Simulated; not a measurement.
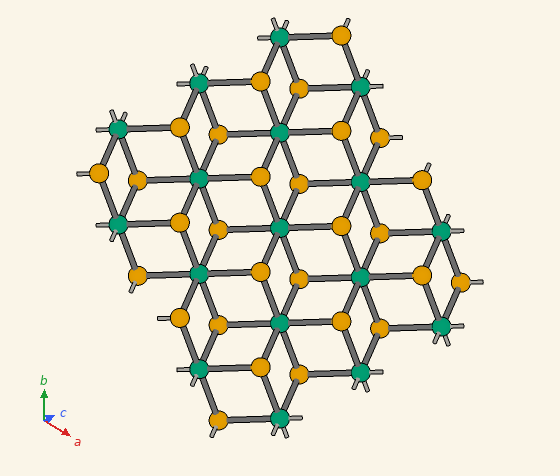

A cut-out of a periodic net derived from a crystal structure. Nodes are coloured by topological kind. One layer is drawn. Edges to nodes outside the piece are drawn as stubs.

> Describe the net.

A binodal (3,6)-connected, two-periodic (layers) net. It is the kgd net, known from the layers of CdI2 (1T type).

> Give point symbol and coordination sequence of each kind of node.

3-connected node: 4^3, sequence 3, 12, 9, 24, 15, 36; 6-connected node: 4^6.6^6.8^3, sequence 6, 6, 18, 12, 30, 18.

Where the net comes from. System NaNbN₂ (space group R-3m, No. 166); source of the atomic positions: the input geometry of an electronic-structure calculation (not necessarily at equilibrium). Bonds are taken as N–Nb below 2.4 Å; Na is left out of the net, as the electropositive filling of the structure. Simplification: prune 0- and 1-connected atoms, fold 2-connected ones into links. N is a 3-connected node; Nb is a 6-connected node, in the ratio 2:1.

The LDA single point behind this (4 atoms in its input) took 10 s of wall time on one thread (processor not recorded). Command: `dft run input.yaml --threads 1 --pin off --max-ram 1228MiB --backend cpu --events-out ev --progress --plain --runs-dir out`. The program was a development build.
